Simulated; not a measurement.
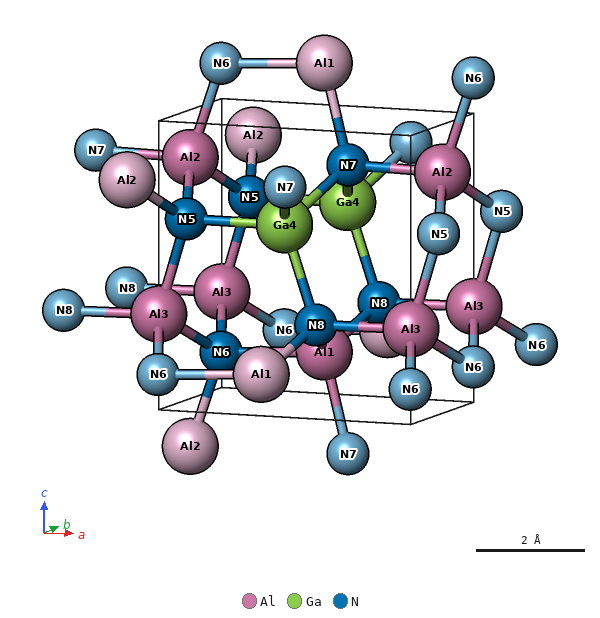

The structure (ball-and-stick view of the cell of the calculation, seen slightly off an axis; neighbours outside the cell are drawn fainter; atoms are numbered from 1 in the order of the input).

**What a change does: single-point calculation on Al3GaN4**

System: Al3GaN4 (Pm, 8 atoms in the cell).
Method of the first run: DFT PBE, scalar-relativistic, plane waves, PAW, no spin polarisation.

The structure derives from a Materials Project entry. Text and figures count atoms from 1; the logs count them from 0 in places.

## Input file, the first run
```yaml
crystal:
  lattice:
    - [5.0830036552, 0.0, -0.0001787476]
    - [0.0, 3.1510559615, 0.0]
    - [-0.0035781495, 0.0, 5.4553981688]
  atoms:
    - { symbol: Al, position: [0.5322072239, 0.5, 0.1886073128] }
    - { symbol: Al, position: [0.0006527181, 0.5, 0.8350343132] }
    - { symbol: Al, position: [0.0009449671, 0.0, 0.3314836933] }
    - { symbol: Ga, position: [0.4994078364, 0.0, 0.6662203238] }
    - { symbol: "N", position: [0.1100961161, 0.0, 0.6662733443] }
    - { symbol: "N", position: [0.1228290361, 0.5, 0.1671683463] }
    - { symbol: "N", position: [0.6258355402, 0.5, 0.841234153] }
    - { symbol: "N", position: [0.6236596923, 0.0, 0.3252875887] }
basis:
  ecutwfc: 420
kpoints:
  mp_grid: { grid: [6, 8, 4] }
hamiltonian:
  xc: pbe
scf:
  occupations: { method: gaussian, width: 0.05 }
output:
  forces: true
  stress: true
  eigenvalues: true
```

Command:
```bash
dft run input.yaml --threads 2 --pin off --max-ram 5120MiB --backend cpu --events-out ev --progress --plain --runs-dir out
```

Hardware: 2 threads of Intel Xeon @ 2.70GHz, 189 GiB of memory available, shared host.

## Output, shortened to warnings, some set-up lines, iterations and results (the first run)
```
Basis set: ecut = 420 eV, 1701 PW (Γ), exchange–correlation on 72×48×80 points (8 copies of the dense FFT grid, shifted against one another)
Symmetry: 2 space group operations
k-points: 70 of 192 (time reversal used)
Initial density: superposition of atomic densities (neutral atoms: chi_scale 0, normalization atom), corrected by the library's trained network
[...]
SCF iter   1: F=—  HF=-6940.277593 eV  |F-HF|=—  |Δ(HF+E_count)|=         —  Δρ=1.51e-3  dr2=3.74e-3  ethr=1.77e-3  ⟨swp⟩=6.3  Hψ=9939  notcnv=0  defer=15
SCF iter   2: F=—  HF=-6940.277471 eV  |F-HF|=—  |Δ(HF+E_count)|=   1.22e-4  Δρ=8.34e-4  dr2=8.96e-4  ethr=8.90e-6  ⟨swp⟩=2.2  Hψ=3902  notcnv=0  defer=40
SCF iter   3: F=—  HF=-6940.277416 eV  |F-HF|=—  |Δ(HF+E_count)|=   5.51e-5  Δρ=3.30e-4  dr2=2.31e-4  ethr=2.13e-6  ⟨swp⟩=2.5  Hψ=3346  notcnv=0  defer=10
SCF iter   4: F=—  HF=-6940.277368 eV  |F-HF|=—  |Δ(HF+E_count)|=   4.84e-5  Δρ=9.50e-5  dr2=1.02e-5  ethr=5.49e-7  ⟨swp⟩=2.7  Hψ=3150  notcnv=0  defer=10
SCF iter   5: F=—  HF=-6940.277081 eV  |F-HF|=—  |Δ(HF+E_count)|=   2.86e-4  Δρ=5.23e-5  dr2=1.85e-6  ethr=2.42e-8  ⟨swp⟩=2.0  Hψ=3248  notcnv=0  defer=10
SCF iter   6: F=—  HF=-6940.277082 eV  |F-HF|=—  |Δ(HF+E_count)|=   1.53e-7  Δρ=1.68e-5  dr2=2.21e-7  ethr=4.40e-9  ⟨swp⟩=2.0  Hψ=3239  notcnv=0  defer=10
SCF iter   7: F=-6940.277082 eV  HF=-6940.277082 eV  |F-HF|=8.68e-9  |Δ(HF+E_count)|=   3.46e-9  Δρ=5.27e-6  dr2=1.76e-8  ethr=2.38e-10  ⟨swp⟩=8.2  Hψ=8389  notcnv=0
SCF 1 converged in 7 iterations: F = -6940.277082 eV  dr2 = 1.76e-8
SCF converged after 7 iterations
Free energy (F): -6940.277082 eV
Harris-Foulkes:  -6940.277082 eV  (|F-HF|=8.68e-9)
Internal energy: -6940.277082 eV  (E = F + TS)
E sigma→0 (E₀):  -6940.277082 eV
Fermi energy:    9.235002 eV
--- Per-component energies (eV) ---
  E_band       = 17.087461
  E_kinetic    = 722.331596
  E_local      = -3186.241712  (includes V_loc(G=0)·N_el)
  E_nonlocal   = 640.463240
  E_hartree    = 1402.262497
  E_xc         = -433.298590
  E_vxc        = -456.718111  (∫ρ·V_xc dr)
  E_paw        = -3905.725165  (= ΣΔE_a)
  E_vpaw       = -507.274692  (= ΣTr[D̂ρ^β])
  E_aug_tail   = 0.000342  (compensation charges beyond the density's cutoff)
  E_ewald      = -2180.069289
  E_smearing   = -0.000000  (= −TS)
  E_closure    = 0.000000  (closes the sum)
  Σ components = -6940.277082   (vs F -6940.277082, Δ=0.00e0)
--- Forces (eV/Å), atoms counted from 1 ---
  atom   1  Al    -2.37740096    -0.00000000    -2.62410706
  atom   2  Al     0.35453977     0.00000000     0.10215001
  atom   3  Al     0.90922599     0.00000000    -0.04336917
  atom   4  Ga    -0.23769756     0.00000000     0.83077992
  atom   5  N      0.04978622    -0.00000000    -0.14606299
  atom   6  N      0.28342513     0.00000000     0.34508832
  atom   7  N      0.12163154     0.00000000     0.38024152
  atom   8  N      0.89649143     0.00000000     1.15527800
  max |Σ_I F_I| component: 1.55e-6 eV/Å
--- Stress (GPa, compression-positive) ---
       -1.616921       0.000000       0.429300
        0.000000       5.044647       0.000000
        0.429260       0.000000      -0.218783
  P = ⅓ Tr σ = 1.0696 GPa (10.696 kbar)
```

The second run used a changed input.

## The two runs side by side

| quantity | the first run | the second run |
| --- | --- | --- |
| outcome | converged | converged |
| free energy per atom (eV) | −867.5346 | −867.5768 |
| gap on the mesh (eV) | 3.13 | 3.33 |
| pressure (GPa) | 1.07 | 0.09 |
| largest force (eV/Å) | 3.541 | 1.020 |
| SCF iterations | 7 | 7 |
| irreducible k-points | 70 | 70 |
| plane waves at Γ | 1701 | 1701 |
| wall time (shared host) | 10 s | 9.3 s |

Which change of the input explains these differences?

The change (lines with − go, lines with + come):
```diff
-    - { symbol: Al, position: [0.5322072239, 0.5, 0.1886073128] }
+    - { symbol: Al, position: [0.4921645611, 0.5, 0.1619722185] }
```

With the same functional and potentials, the second run lies 42.2 meV per atom lower. The gap on the mesh goes from 3.13 to 3.33 eV. The pressure goes from 1.07 to 0.09 GPa. The largest force goes from 3.541 to 1.020 eV/Å. The number of SCF iterations is the same.

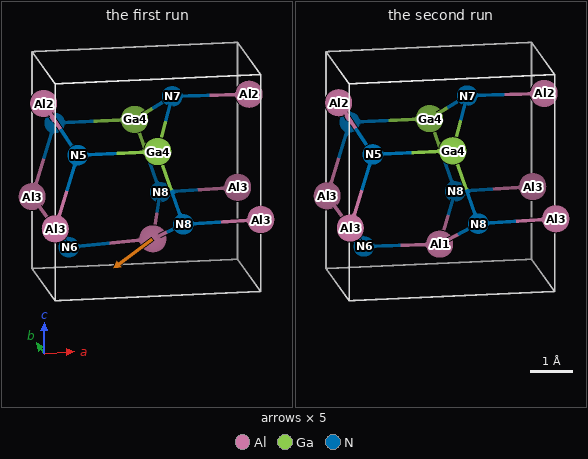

The two input geometries at one scale (ball-and-stick view of the cell of the calculation, seen slightly off an axis). The orange arrows on the first give the shifts of the atoms relative to the cell, magnified 5 times. Al1 moves most: 0.25 Å. N and Ga stay in place. The lattice vectors keep their values. Among the contacts that change: Al1–N6 2.084 → 1.878 Å, Al1–N8 1.804 → 1.929 Å, Al1–N7 1.954 → 1.877 Å.

## Output, shortened to warnings, some set-up lines, iterations and results (the second run)
```
Basis set: ecut = 420 eV, 1701 PW (Γ), exchange–correlation on 72×48×80 points (8 copies of the dense FFT grid, shifted against one another)
Symmetry: 2 space group operations
k-points: 70 of 192 (time reversal used)
Initial density: superposition of atomic densities (neutral atoms: chi_scale 0, normalization atom), corrected by the library's trained network
[...]
SCF iter   1: F=—  HF=-6940.615145 eV  |F-HF|=—  |Δ(HF+E_count)|=         —  Δρ=1.36e-3  dr2=3.09e-3  ethr=1.77e-3  ⟨swp⟩=6.3  Hψ=9917  notcnv=0  defer=17
SCF iter   2: F=—  HF=-6940.615064 eV  |F-HF|=—  |Δ(HF+E_count)|=   8.10e-5  Δρ=7.49e-4  dr2=7.36e-4  ethr=7.36e-6  ⟨swp⟩=2.2  Hψ=3883  notcnv=0  defer=29
SCF iter   3: F=—  HF=-6940.615046 eV  |F-HF|=—  |Δ(HF+E_count)|=   1.86e-5  Δρ=2.86e-4  dr2=1.64e-4  ethr=1.75e-6  ⟨swp⟩=2.8  Hψ=3533  notcnv=0  defer=5
SCF iter   4: F=—  HF=-6940.615014 eV  |F-HF|=—  |Δ(HF+E_count)|=   3.23e-5  Δρ=8.73e-5  dr2=8.66e-6  ethr=3.91e-7  ⟨swp⟩=2.0  Hψ=3004  notcnv=0  defer=5
SCF iter   5: F=—  HF=-6940.614732 eV  |F-HF|=—  |Δ(HF+E_count)|=   2.81e-4  Δρ=4.77e-5  dr2=1.50e-6  ethr=2.06e-8  ⟨swp⟩=2.0  Hψ=3242  notcnv=0  defer=5
SCF iter   6: F=—  HF=-6940.614732 eV  |F-HF|=—  |Δ(HF+E_count)|=   3.32e-8  Δρ=1.49e-5  dr2=1.65e-7  ethr=3.56e-9  ⟨swp⟩=2.0  Hψ=3260  notcnv=0  defer=5
SCF iter   7: F=-6940.614732 eV  HF=-6940.614732 eV  |F-HF|=7.30e-9  |Δ(HF+E_count)|=   1.53e-8  Δρ=5.22e-6  dr2=1.70e-8  ethr=2.38e-10  ⟨swp⟩=7.9  Hψ=8174  notcnv=0
SCF 1 converged in 7 iterations: F = -6940.614732 eV  dr2 = 1.70e-8
SCF converged after 7 iterations
Free energy (F): -6940.614732 eV
Harris-Foulkes:  -6940.614732 eV  (|F-HF|=7.30e-9)
Internal energy: -6940.614732 eV  (E = F + TS)
E sigma→0 (E₀):  -6940.614732 eV
Fermi energy:    9.234215 eV
--- Per-component energies (eV) ---
  E_band       = 18.358728
  E_kinetic    = 721.913760
  E_local      = -3184.521816  (includes V_loc(G=0)·N_el)
  E_nonlocal   = 640.171394
  E_hartree    = 1402.267751
  E_xc         = -433.245673
  E_vxc        = -456.659553  (∫ρ·V_xc dr)
  E_paw        = -3905.570449  (= ΣΔE_a)
  E_vpaw       = -507.082840  (= ΣTr[D̂ρ^β])
  E_aug_tail   = 0.000344  (compensation charges beyond the density's cutoff)
  E_ewald      = -2181.630043
  E_smearing   = -0.000000  (= −TS)
  E_closure    = -0.000000  (closes the sum)
  Σ components = -6940.614732   (vs F -6940.614732, Δ=0.00e0)
--- Forces (eV/Å), atoms counted from 1 ---
  atom   1  Al     0.81430846     0.00000000     0.61410173
  atom   2  Al    -0.11586326     0.00000000    -0.03605933
  atom   3  Al    -0.21996280     0.00000000     0.01850222
  atom   4  Ga     0.06537504    -0.00000000    -0.21211992
  atom   5  N     -0.01477313     0.00000000     0.04040312
  atom   6  N     -0.27990293    -0.00000000    -0.08562436
  atom   7  N     -0.02507000    -0.00000000    -0.10193390
  atom   8  N     -0.22409939    -0.00000000    -0.23724630
  max |Σ_I F_I| component: 2.33e-5 eV/Å
--- Stress (GPa, compression-positive) ---
        0.904788       0.000000      -0.261540
        0.000000      -0.669166       0.000000
       -0.261576       0.000000       0.043574
  P = ⅓ Tr σ = 0.0931 GPa (0.931 kbar)
```
